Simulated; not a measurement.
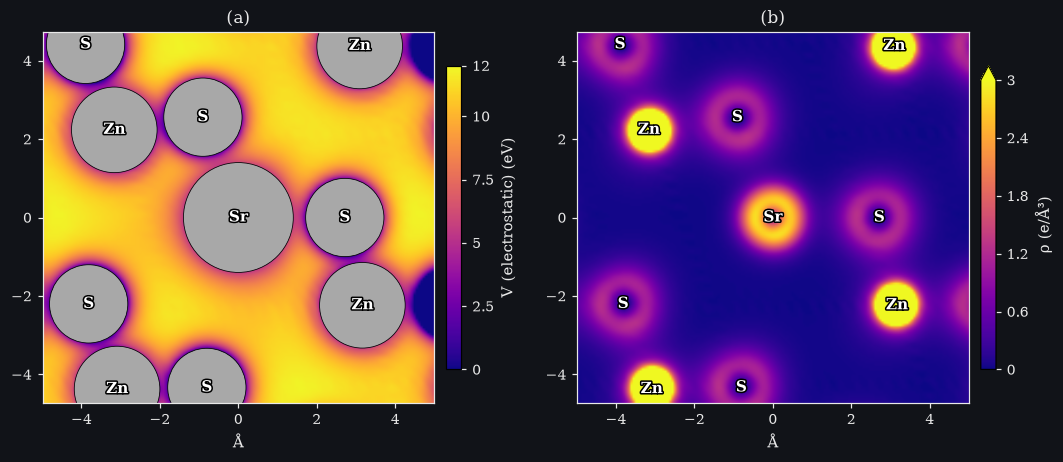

SrZn$_{15}$S$_{16}$ (cell with a defect). (a) electrostatic potential energy of an electron; (b) valence charge density (pseudo) on the (001) plane of the calculation cell. Grey discs cover the atomic cores in the potential map.

Computed with DFT PBEsol, scalar-relativistic, plane waves, PAW.

In a PAW calculation such maps are meaningful between the atoms, not at the nuclei.

Input file:

```
crystal:
  lattice:
    - [-5.3561494797, -5.3561494797, 5.3561494797]
    - [5.3561494797, 5.3561494797, 5.3561494797]
    - [-5.3561494797, 5.3561494797, -5.3561494797]
  atoms:
    - { symbol: Sr, position: [0.25, 0.5, 0.25] }
    - { symbol: Zn, position: [0.5, 0.5, 0.0] }
    - { symbol: Zn, position: [0.25, 0.75, 0.0] }
    - { symbol: Zn, position: [0.75, 0.5, 0.75] }
    - { symbol: Zn, position: [0.5, 0.75, 0.75] }
    - { symbol: Zn, position: [0.25, 0.0, 0.75] }
    - { symbol: Zn, position: [0.0, 0.5, 0.5] }
    - { symbol: Zn, position: [0.75, 0.75, 0.5] }
    - { symbol: Zn, position: [0.5, 0.0, 0.5] }
    - { symbol: Zn, position: [0.25, 0.25, 0.5] }
    - { symbol: Zn, position: [0.0, 0.75, 0.25] }
    - { symbol: Zn, position: [0.75, 0.0, 0.25] }
    - { symbol: Zn, position: [0.5, 0.25, 0.25] }
    - { symbol: Zn, position: [0.0, 0.0, 0.0] }
    - { symbol: Zn, position: [0.75, 0.25, 0.0] }
    - { symbol: Zn, position: [0.0, 0.25, 0.75] }
    - { symbol: S, position: [0.0, 0.25, 0.0] }
    - { symbol: S, position: [0.25, 0.25, 0.75] }
    - { symbol: S, position: [0.0, 0.5, 0.75] }
    - { symbol: S, position: [0.5, 0.25, 0.5] }
    - { symbol: S, position: [0.25, 0.5, 0.5] }
    - { symbol: S, position: [0.0, 0.75, 0.5] }
    - { symbol: S, position: [0.75, 0.25, 0.25] }
    - { symbol: S, position: [0.5, 0.5, 0.25] }
    - { symbol: S, position: [0.25, 0.75, 0.25] }
    - { symbol: S, position: [0.0, 0.0, 0.25] }
    - { symbol: S, position: [0.75, 0.5, 0.0] }
    - { symbol: S, position: [0.5, 0.75, 0.0] }
    - { symbol: S, position: [0.25, 0.0, 0.0] }
    - { symbol: S, position: [0.75, 0.75, 0.75] }
    - { symbol: S, position: [0.5, 0.0, 0.75] }
    - { symbol: S, position: [0.75, 0.0, 0.5] }
  host:
    lattice:
      - [0.0, 2.6780747399, 2.6780747399]
      - [2.6780747399, 0.0, 2.6780747399]
      - [2.6780747399, 2.6780747399, 0.0]
    atoms:
      - { symbol: Zn, position: [0.0, 0.0, 0.0] }
      - { symbol: S, position: [0.25, 0.25, 0.25] }
basis:
  ecutwfc: 420
  xc_grid: 2
kpoints:
  mp_grid: { grid: [2, 2, 2], shift: [0.5, 0.5, 0.5] }
hamiltonian:
  xc: pbesol
scf:
  occupations: { method: gaussian, width: 0.02 }
output:
  forces: true
  stress: false
  eigenvalues: true
  charged_corrections: { defect_position: [0.25, 0.5, 0.25] }
  write_density: true
  write_potential: true
  elf: true
  volumetric_format: npy
relax:
  adjacent_minimum: "off"
  f_tol: 0.03
  max_steps: 40
```

Launched as:

```sh
dft run input.yaml --threads 8 --pin off --max-ram 16384MiB --backend cpu --events-out ev --progress --plain --runs-dir out
```

The fields are those of the run's last geometry, not of the input's.

What does the map show?

Answer.
- The section cuts through Sr, Zn and S sites.
- Zn–S (2.28 Å): ρ is about 0.55 e/Å³ halfway.
- Sr–S (2.71 Å): the density is about 0.31 e/Å³ at the midpoint.
- The density dies away to nearly zero in the voids.
- Outside the cores the potential energy rises away from the atoms and is highest about 2.0 Å from the nearest atoms; its zero is arbitrary.

Does the calculation give a band gap?

Answer. It is gapped, with a Kohn–Sham gap of 3.6 eV at the computed k-points, an upper bound to the gap of this method.

The PBEsol relaxation behind this (32 atoms in its input) took 33 s of wall time on 8 threads of Arm Neoverse V2, with a peak memory of 1.4 GiB. The machine was shared, so the time is rough. The program was a development build.
